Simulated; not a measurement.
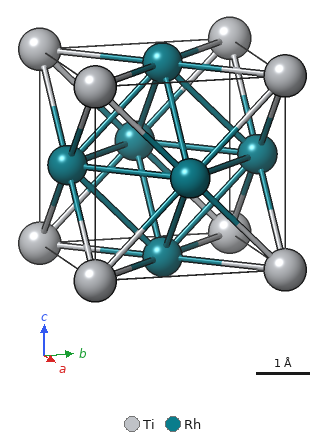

Normal modes of crystalline TiRh₃, at the zone centre. Style: ball-and-stick. Shown: the cell of the calculation, slightly off an axis.

Theory: DFT LDA, scalar-relativistic, plane waves, PAW.

Input file:
```yaml
crystal:
  lattice:
    - [3.7728923154, 0.0, 0.0]
    - [0.0, 3.7728923154, 0.0]
    - [0.0, 0.0, 3.7728923154]
  atoms:
    - { symbol: Ti, position: [0.0, 0.0, 0.0] }
    - { symbol: Rh, position: [0.0, 0.5, 0.5] }
    - { symbol: Rh, position: [0.5, 0.0, 0.5] }
    - { symbol: Rh, position: [0.5, 0.5, 0.0] }
basis:
  ecutwfc: 420
kpoints:
  mp_grid: { grid: [12, 12, 12] }
hamiltonian:
  xc: lda
scf:
  occupations: { method: fermi_dirac, width: 0.15 }
output:
  eigenvalues: true
phonons:
  method: dfpt
  eigenvectors: true
```

Command:
```bash
dft run input.yaml --threads 1 --pin off --max-ram 3072MiB --backend cpu --events-out ev --progress --plain --runs-dir out
```

The frequencies depend somewhat on the k-mesh and the smearing.

Question: Give the spectrum at this point.

Answer: The calculation's cell holds 4 atoms, so there are 9 optical modes, in 3 levels. The optical modes span T₂u + 2T₁u. No level is unstable.

```
level  symmetry  frequency (cm⁻¹)         activity
    1       T₂u               174           silent
    2       T₁u               186  infrared-active
    3       T₁u               231  infrared-active
```

The crystal is a metal, so free carriers screen the infrared response.

The modes drawn as arrows (one member of each degenerate set):

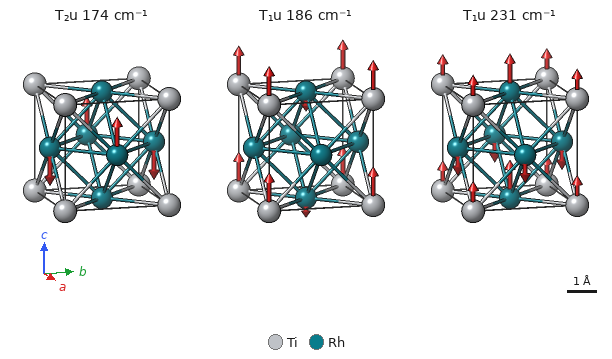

A run of the LDA phonon calculation behind this needed 4.8 min of wall time on one thread of Arm Neoverse V2, with a peak memory of 2.1 GiB. The host was shared, and the program was a development build.
